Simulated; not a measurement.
System: NaRhO₂, space group R-3m (No. 166).

The given structure:
```xyz
4
Lattice="1.5602 0.9008 5.0746 -1.5602 0.9008 5.0746 0.0000 -1.8016 5.0746" Properties=species:S:1:pos:R:3 pbc="T T T"
Na    0.0000    0.0000    0.0000
Rh    0.0000    0.0000    7.6120
O     0.0000    0.0000   11.6889
O     0.0000    0.0000    3.5351
```

Method: Born effective charges by linear response at the zone centre, in units of the proton charge, Cartesian axes of the given cell; DFT, PBEsol, plane waves, PAW. Level: PBEsol, no spin polarisation.

periodic directions 3; potentials PAW; wave cutoff 420 eV; k mesh 8×8×8.

Predict the mean Born effective charge of each atom. The cases: Na; Rh; O 1; O 2.

The largest in size is that of Rh, 2.36 e, and the charges add up to 0.00 e. Rh is the most anisotropic: its diagonal components run from 0.64 to 3.22 e.

```
atom  mean Born effective charge (e)  Born charge xx (e)  Born charge zz (e)
  Na                           1.203               1.012               1.585
  Rh                           2.362               3.223               0.640
 O 1                          -1.782              -2.117              -1.112
 O 2                          -1.782              -2.117              -1.112
```

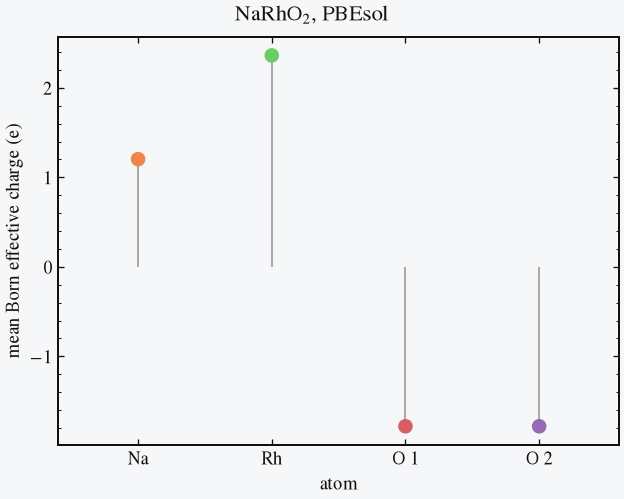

The PBEsol phonon run behind this took 2.3 min (wall time) on 2 threads of Arm Neoverse V1, with a peak memory of 0.89 GiB. The command was `dft run input.yaml --threads 2 --pin off --max-ram 2211MiB --backend cpu --events-out ev --progress --plain --runs-dir out`. The host was shared, and the program was a development build.
